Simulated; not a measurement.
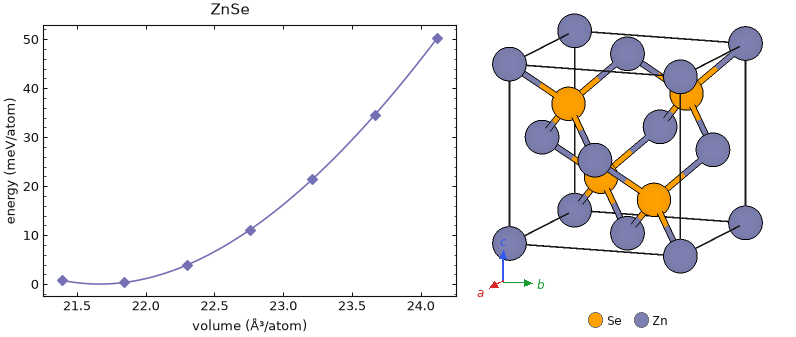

The figure shows the energy against volume for ZnSe, space group F-43m (No. 216). The conventional cell is drawn beside the plot.

The given structure:
```
Se Zn
1.0
     0.00000    2.83380    2.83380
     2.83380    0.00000    2.83380
     2.83380    2.83380    0.00000
Se Zn
1 1
Direct
  0.75000 0.75000 0.75000
  0.00000 0.00000 0.00000
```

Computed with an electronic-structure code: plane-wave DFT, no spin polarisation; energies at scaled volumes of the given cell, shape and fractions fixed, counted from the fit's minimum, third-order Birch-Murnaghan fit. Level: PBEsol with D3(BJ).

k mesh 8×8×8; occupations Fermi–Dirac; smearing width 0.05 eV; potentials built-in PAW; wave cutoff 420 eV; density cutoff 1680 eV.

From this curve and the settings, what does the calculation give for the pressure at the same points?

The pressure falls from 0.92 GPa at volume 21.39 Å³/atom to −5.94 GPa at 24.12 Å³/atom, and changes sign near 21.67 Å³/atom.

```json
{"volume (Å³/atom)": "21.39", "pressure (GPa)": "0.92"}
{"volume (Å³/atom)": "21.85", "pressure (GPa)": "-0.58"}
{"volume (Å³/atom)": "22.30", "pressure (GPa)": "-1.91"}
{"volume (Å³/atom)": "22.76", "pressure (GPa)": "-3.10"}
{"volume (Å³/atom)": "23.21", "pressure (GPa)": "-4.16"}
{"volume (Å³/atom)": "23.67", "pressure (GPa)": "-5.10"}
{"volume (Å³/atom)": "24.12", "pressure (GPa)": "-5.94"}
```

The PBEsol+D3(BJ) equation of state behind this (2 atoms in its input) took 7.6 s (wall time) on 2 threads of AMD EPYC 7B13 (Zen 3). The host was shared, so the time is rough. The program was a development build.
